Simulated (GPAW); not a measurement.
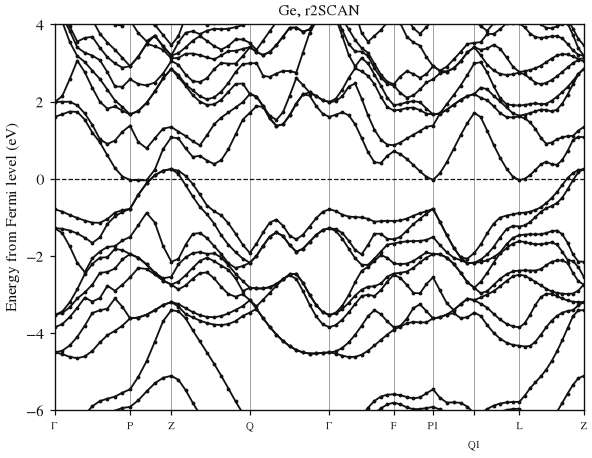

Band structure. Energies are counted from the Fermi level. The path runs straight from each named point to the next.

This input was run:

```python
from ase import Atoms
from ase.dft.bandgap import bandgap
from ase.io import write
from ase.units import GPa
from gpaw import GPAW, PW

atoms = Atoms(['Ge', 'Ge', 'Ge', 'Ge', 'Ge', 'Ge', 'Ge', 'Ge'],
              cell=[[5.0124018495, 2.8939115571, 1.9886385167],
                    [-5.0124018495, 2.8939115571, 1.9886385167],
                    [0.0, -5.7878231142, 1.9886385167]],
              scaled_positions=[[0.278233, 0.469947, 0.97307],
                                [0.469947, 0.97307, 0.278233],
                                [0.97307, 0.278233, 0.469947],
                                [0.721767, 0.530053, 0.02693],
                                [0.530053, 0.02693, 0.721767],
                                [0.02693, 0.721767, 0.530053],
                                [0.285519, 0.285519, 0.285519],
                                [0.714481, 0.714481, 0.714481]],
              pbc=True)

calc = GPAW(mode=PW(600),
            xc='MGGA_X_R2SCAN+MGGA_C_R2SCAN',
            kpts={'size': (4, 4, 4), 'gamma': True},
            occupations={'name': 'fermi-dirac', 'width': 0.05},
            nbands=32,
            convergence={'density': 1e-05, 'energy': 1e-05},
            maxiter=150,
            txt='gpaw.txt')
atoms.calc = calc
energy = atoms.get_potential_energy()
forces = atoms.get_forces()
stress = atoms.get_stress()
calc.write('gs.gpw')
write('result.traj', atoms)
print(f'Energy: {energy:.6f} eV')
print('Forces (eV/A):')
print(forces.round(4))
print('Stress (GPa):', (stress / GPa).round(3))
print('Fermi level:', round(calc.get_fermi_level(), 4), 'eV')
print(f'Gap: {bandgap(calc)[0]:.4f} eV, direct: {bandgap(calc, direct=True)[0]:.4f} eV')

path = atoms.cell.bandpath('GPZQGFP1Q1LZ', npoints=80, eps=1e-4)
bs_calc = calc.fixed_density(kpts=path, symmetry='off', nbands=59,
                             convergence={'bands': 'CBM+6.0', 'eigenstates': 1e-6}, txt='bands.txt')
bs = bs_calc.band_structure()
bs.write('bs.json')
print(f'Gap on the path: {bandgap(bs_calc)[0]:.4f} eV')
```

System: Ge, space group R-3, 8 atoms in the primitive cell.

Level of theory: r2SCAN, GPAW PAW data sets (gpaw-data 1.2.1), no spin polarisation, no spin-orbit coupling, 4×4×4 k mesh, 600 eV cutoff, Fermi-Dirac smearing of 0.05 eV; code GPAW 26.7.0.

Q: Does this material conduct, going by its bands?

A: A metal: bands cross the Fermi level along this path.

Q: By band count a gap could open at this filling. What closes it?

A: The last band that the electron count would fill rises to 0.25 eV above the Fermi level at Z, leaving holes there, and the next band dips to 0.04 eV below it between P and Z, holding electrons: an overlap of 0.29 eV, small enough to call it a semimetal.

The PAW data sets were made with another functional. The bands overlap only a little at an even electron count, and semilocal functionals can close small gaps, so the real material need not be a metal. The k mesh is thin for a metal, so its Fermi level is uncertain by some hundredths of an eV. This isn't the form of Ge at room conditions, which is diamond. Bands are joined in order of energy, so crossings between the computed points show as kinks or gaps. In reduced coordinates of the cell that was run, P is (0.373, −0.627, 0.373), Z is (0.5, −0.5, 0.5), Q is (0.245, 0.245, 0.245), F is (0.5, −0.5, 0), P1 is (0.627, −0.373, −0.373), Q1 is (0.755, −0.245, −0.245) and L is (0.5, 0, 0).

Time and hardware: the r2SCAN band structure behind this (8 atoms in its input) took 16 min (wall time) on one thread of Arm Neoverse V2. The host was shared with other jobs.
